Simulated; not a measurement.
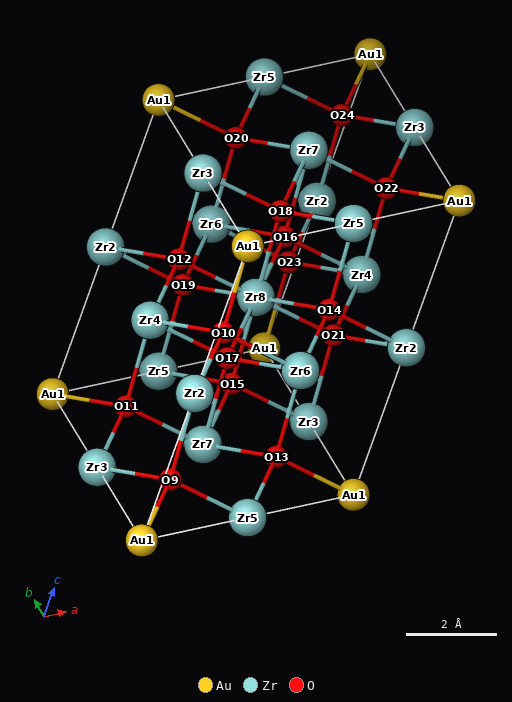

**Figure 1.** The structure as given in the input (ball-and-stick view of the cell of the calculation, seen at an oblique angle; atoms are numbered from 1 in the order of the input).

Field-gradient calculation of Zr7AuO16 (charge −1) (part 1 of 2)

Zr7AuO16 (defect cell, 24 atoms in the cell, total charge −1), computed with DFT, PBE, plane waves, PAW, no spin polarisation.

The structure derives from an entry of the Crystallography Open Database. Some settings of this run were made unusual or wrong on purpose. Figures and captions count atoms from 1; the log counts them from 0 in places.

### Input
```yaml
crystal:
  lattice:
    - [0.0, 5.07, 5.07]
    - [5.07, 0.0, 5.07]
    - [5.07, 5.07, 0.0]
  atoms:
    - { symbol: Au, position: [0.0, 0.0, 0.0] }
    - { symbol: Zr, position: [0.0, 0.0, 0.5] }
    - { symbol: Zr, position: [0.0, 0.5, 0.0] }
    - { symbol: Zr, position: [0.0, 0.5, 0.5] }
    - { symbol: Zr, position: [0.5, 0.0, 0.0] }
    - { symbol: Zr, position: [0.5, 0.0, 0.5] }
    - { symbol: Zr, position: [0.5, 0.5, 0.0] }
    - { symbol: Zr, position: [0.5, 0.5, 0.5] }
    - { symbol: O, position: [0.125, 0.125, 0.125] }
    - { symbol: O, position: [0.125, 0.125, 0.625] }
    - { symbol: O, position: [0.125, 0.625, 0.125] }
    - { symbol: O, position: [0.125, 0.625, 0.625] }
    - { symbol: O, position: [0.625, 0.125, 0.125] }
    - { symbol: O, position: [0.625, 0.125, 0.625] }
    - { symbol: O, position: [0.625, 0.625, 0.125] }
    - { symbol: O, position: [0.625, 0.625, 0.625] }
    - { symbol: O, position: [0.375, 0.375, 0.375] }
    - { symbol: O, position: [0.375, 0.375, 0.875] }
    - { symbol: O, position: [0.375, 0.875, 0.375] }
    - { symbol: O, position: [0.375, 0.875, 0.875] }
    - { symbol: O, position: [0.875, 0.375, 0.375] }
    - { symbol: O, position: [0.875, 0.375, 0.875] }
    - { symbol: O, position: [0.875, 0.875, 0.375] }
    - { symbol: O, position: [0.875, 0.875, 0.875] }
total_charge: -1
kpoints:
  mp_grid: { grid: [3, 3, 3] }
scf:
  occupations: { method: fermi_dirac, width: 0.01 }
  max_iter: 75
hamiltonian:
  xc: pbe
  pseudopotentials: { kind: paw }
output:
  forces: true
  stress: true
  populations: true
  efg:
    quadrupole_moments_barn: { Au: 0.547, Zr: -0.176, O: -0.02558 }
    contact_densities: true
basis:
  ecutwfc: "120 eV"
```

Launch command:
```bash
dft run input.yaml --threads 1 --pin off --max-ram 2560MiB --backend cpu --events-out ev --progress --plain --runs-dir out
```

### Output
```
Warning: basis.ecutwfc = 120 eV is below the records' recommended 420 eV, and the density's cutoff is lower with it unless basis.ecutrho_ratio is high enough to keep the records' density cutoff: compare with a run at a higher cutoff
Zr, Au: output.efg is read without spin–orbit coupling, which moves field gradients at and beside such atoms by some per cent and up to a factor of two; PAW files take it under magnetization.noncollinear and magnetization.spin_orbit
Engine: dft, aarch64-unknown-linux-gnu
Pseudopotentials: kind: paw
Pseudopotential: Au, paw, valence charge 19, recommended cutoff 420 eV (normal), Au.paw
Pseudopotential: Zr, paw, valence charge 12, recommended cutoff 420 eV (normal), Zr.paw
Pseudopotential: O, paw, valence charge 6, recommended cutoff 420 eV (normal), O.paw
Functional definition: PBE
  parameter kappa = 0.804
  parameter beta = 0.06672455060314922
  exchange = pbe_x(kappa = kappa, mu = beta*pi^2/3)
  correlation = pbe_c(beta = beta)
Crystal: 24 atoms, lattice volume = 260.648 Å³
Basis set: ecut = 120 eV, 749 PW (Γ), exchange–correlation on 54×54×54 points (8 copies of the dense FFT grid, shifted against one another)
Bands: 124, of which v1, the nominal top of the filled ones, is band 100 counted from 1 (99 counted from 0)
Symmetry: 48 space group operations
Space group: Fm-3m (ITA 225), of the structure as read, at distance tolerance 6.4e-5 Å
k-points: 4 of 27
Non-local potential: Au, projectors of the file, l = 0: 3, l = 1: 2, l = 2: 2, l = 3: 1
Non-local potential: Zr, projectors of the file, l = 0: 3, l = 1: 2, l = 2: 2, l = 3: 2
Non-local potential: O, projectors of the file, l = 0: 2, l = 1: 2, l = 2: 1
PAW form: soft (Blöchl's): semilocal exchange-correlation on the pseudo side does not see the compensation charge
PAW one-centre angular grid: Au, 590 points (default); XC on 64 Gauss nodes
PAW one-centre angular grid: Zr, 590 points (default); XC on 64 Gauss nodes
PAW one-centre angular grid: O, 110 points (default); XC on 64 Gauss nodes
Initial density: superposition of atomic densities (neutral atoms scaled as one to the charged cell's electrons: chi_scale 0, normalization atom), corrected by the library's trained network
Initial wavefunctions: pseudopotential atomic-orbital guess
Functional: x = pbe(κ = 0.804, μ = 0.2195149727645171), c = pbe(β = 0.06672455060314922)
SCF iter   1: F=—  HF=-50902.688914 eV  |F-HF|=—  |Δ(HF+E_count)|=         —  Δρ=5.33e-1  dr2=5.00e2  ethr=1.77e-3  ⟨swp⟩=5.8  Hψ=1624  notcnv=0  defer=31
preconditioner: auto → LDOS  [insulator: Δε(μ)=0.043 eV  Ē_g=11.172 eV  σ=0.010 eV  W_gap=0.78  n_scr=64 (ndim 8)  ℏωp=26.8 eV  f_vac=0.024  D(μ)=17.63/eV (n_scr^D=168)  ε∞_Penn≈6.8  β→1.0]
SCF iter   2: F=—  HF=-50728.135785 eV  |F-HF|=—  |Δ(HF+E_count)|=    1.75e2  Δρ=1.80e-1  dr2=9.53e1  ethr=1.77e-3  ⟨swp⟩=5.0  Hψ=1452  notcnv=0  defer=57
preconditioner: auto → Resta (q_TF=auto, 2.610 Å⁻¹)  ε∞=3.3  [insulator: Δε(μ)=0.095 eV  Ē_g=20.149 eV  σ=0.010 eV  W_gap=0.75  n_scr=64 (ndim 8)  ℏωp=30.7 eV  f_vac=0.006  D(μ)=16.70/eV (n_scr^D=168)  ε∞_Penn≈3.3  β→0.5]
SCF iter   3: F=—  HF=-50691.233968 eV  |F-HF|=—  |Δ(HF+E_count)|=    3.69e1  Δρ=5.07e-2  dr2=9.53e0  ethr=1.77e-3  ⟨swp⟩=3.8  Hψ=1224  notcnv=0  defer=73
SCF iter   4: F=—  HF=-50693.776390 eV  |F-HF|=—  |Δ(HF+E_count)|=    2.54e0  Δρ=5.68e-2  dr2=2.65e1  ethr=1.77e-3  ⟨swp⟩=4.2  Hψ=1093  notcnv=0  defer=61  recentre
SCF iter   5: F=—  HF=-50688.967267 eV  |F-HF|=—  |Δ(HF+E_count)|=    4.81e0  Δρ=1.94e-2  dr2=1.16e0  ethr=1.77e-3  ⟨swp⟩=3.0  Hψ=1012  notcnv=0  defer=64
SCF iter   6: F=—  HF=-50688.702197 eV  |F-HF|=—  |Δ(HF+E_count)|=   2.65e-1  Δρ=4.59e-3  dr2=5.30e-2  ethr=5.82e-4  ⟨swp⟩=2.2  Hψ=672  notcnv=0  defer=63
SCF iter   7: F=—  HF=-50688.695188 eV  |F-HF|=—  |Δ(HF+E_count)|=   7.01e-3  Δρ=1.50e-3  dr2=8.94e-3  ethr=2.65e-5  ⟨swp⟩=3.0  Hψ=691  notcnv=0  defer=63
SCF iter   8: F=—  HF=-50688.693528 eV  |F-HF|=—  |Δ(HF+E_count)|=   1.66e-3  Δρ=7.33e-4  dr2=2.96e-3  ethr=4.47e-6  ⟨swp⟩=1.5  Hψ=519  notcnv=0  defer=63
SCF iter   9: F=—  HF=-50688.692816 eV  |F-HF|=—  |Δ(HF+E_count)|=   7.12e-4  Δρ=2.86e-4  dr2=5.89e-4  ethr=1.48e-6  ⟨swp⟩=2.0  Hψ=612  notcnv=0  defer=63
SCF iter  10: F=—  HF=-50688.692642 eV  |F-HF|=—  |Δ(HF+E_count)|=   1.74e-4  Δρ=3.80e-5  dr2=1.00e-5  ethr=2.94e-7  ⟨swp⟩=2.0  Hψ=618  notcnv=0  defer=63
SCF iter  11: F=—  HF=-50688.700699 eV  |F-HF|=—  |Δ(HF+E_count)|=   8.06e-3  Δρ=1.14e-4  dr2=2.50e-5  ethr=5.01e-9  ⟨swp⟩=3.0  Hψ=1073  notcnv=0  defer=63
SCF iter  12: F=—  HF=-50688.700699 eV  |F-HF|=—  |Δ(HF+E_count)|=   5.35e-7  Δρ=1.09e-4  dr2=2.23e-5  ethr=5.01e-9  ⟨swp⟩=1.0  Hψ=433  notcnv=0  defer=63
SCF iter  13: F=—  HF=-50688.700696 eV  |F-HF|=—  |Δ(HF+E_count)|=   2.40e-6  Δρ=5.95e-5  dr2=6.91e-6  ethr=5.01e-9  ⟨swp⟩=2.5  Hψ=600  notcnv=0  defer=63
SCF iter  14: F=—  HF=-50688.700695 eV  |F-HF|=—  |Δ(HF+E_count)|=   1.05e-6  Δρ=7.28e-6  dr2=1.08e-7  ethr=3.46e-9  ⟨swp⟩=2.0  Hψ=637  notcnv=0  defer=63
SCF iter  15: F=-50688.700695 eV  HF=-50688.700695 eV  |F-HF|=2.18e-9  |Δ(HF+E_count)|=   1.15e-8  Δρ=1.55e-6  dr2=4.93e-9  ethr=5.00e-11  ⟨swp⟩=10.5  Hψ=1894  notcnv=0
SCF 1 converged in 15 iterations: F = -50688.700695 eV  dr2 = 4.93e-9
  greatest PAW one-centre occupation: 1.297 electrons in one spin orbital (limit 2), on the Au atom at site 0 (counted from 0), in its partial waves of l = 1
```

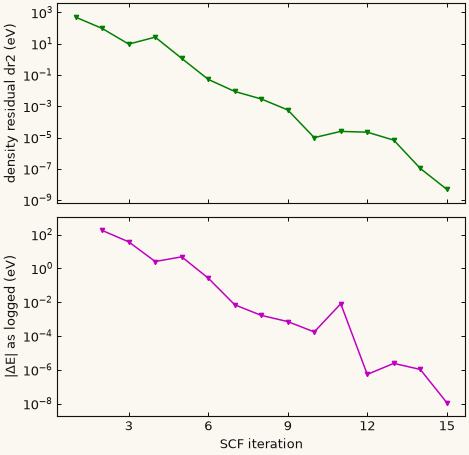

**Figure 2.** Convergence of the self-consistent field: density residual dr2 and size of the energy change against the SCF iteration. The residual falls unevenly and jumps up by a factor of two or more 2 times on the way down.

```
SCF converged after 15 iterations
Free energy (F): -50688.700695 eV
Harris-Foulkes:  -50688.700695 eV  (|F-HF|=2.18e-9)
Internal energy: -50688.694815 eV  (E = F + TS)
E sigma→0 (E₀):  -50688.697755 eV
Entropy (-TS):   -0.005880 eV (-0.245 meV/atom)
Fermi energy:    15.101202 eV
--- Per-component energies (eV) ---
  E_band       = -832.884977
  E_kinetic    = 5926.882879
  E_local      = -8762.080665  (includes V_loc(G=0)·N_el)
  E_nonlocal   = 694.167330
  E_hartree    = 2788.468516
  E_xc         = -2682.675221
  E_vxc        = -3314.350189  (∫ρ·V_xc dr)
  E_paw        = -32443.098318  (= ΣΔE_a)
  E_vpaw       = -954.760084  (= ΣTr[D̂ρ^β])
  E_aug_tail   = 0.317729  (compensation charges beyond the density's cutoff)
  E_ewald      = -16210.677065
  E_smearing   = -0.005880  (= −TS)
  E_closure    = -0.000000  (closes the sum)
  E_deformation_potential = -21.582610  (in the stress; not in F)
  Σ components = -50688.700695   (vs F -50688.700695, Δ=0.00e0)
--- Forces (eV/Å), atoms counted from 1 ---
  atom   1  Au    -0.00000000     0.00000000    -0.00000000
  atom   2  Zr     0.00000000    -0.00000000     0.00000000
  atom   3  Zr     0.00000000    -0.00000000     0.00000000
  atom   4  Zr     0.00000000     0.00000000    -0.00000000
  atom   5  Zr     0.00000000    -0.00000000     0.00000000
  atom   6  Zr     0.00000000    -0.00000000     0.00000000
  atom   7  Zr     0.00000000    -0.00000000    -0.00000000
  atom   8  Zr     0.00000000     0.00000000     0.00000000
  atom   9  O     -0.32439026    -0.32439026    -0.32439026
  atom  10  O      0.32439026     0.32439026    -0.32439026
  atom  11  O      0.32439026    -0.32439026     0.32439026
  atom  12  O      0.00658229    -0.00658229    -0.00658229
  atom  13  O     -0.32439026     0.32439026     0.32439026
  atom  14  O     -0.00658229     0.00658229    -0.00658229
  atom  15  O     -0.00658229    -0.00658229     0.00658229
  atom  16  O      0.00658229     0.00658229     0.00658229
  atom  17  O     -0.00658229    -0.00658229    -0.00658229
  atom  18  O      0.00658229     0.00658229    -0.00658229
  atom  19  O      0.00658229    -0.00658229     0.00658229
  atom  20  O      0.32439026    -0.32439026    -0.32439026
  atom  21  O     -0.00658229     0.00658229     0.00658229
  atom  22  O     -0.32439026     0.32439026    -0.32439026
  atom  23  O     -0.32439026    -0.32439026     0.32439026
  atom  24  O      0.32439026     0.32439026     0.32439026
  max |Σ_I F_I| component: 2.78e-16 eV/Å
--- Stress (GPa, compression-positive) ---
      107.071298       0.000000       0.000000
       -0.000000     107.071298      -0.000000
        0.000000       0.000000     107.071298
  P = ⅓ Tr σ = 107.0713 GPa (1070.713 kbar)
```

The run behind this (24 atoms in its input) took 7.5 s of wall time on one thread of Arm Neoverse V2. The host was shared, and the program was a development build.
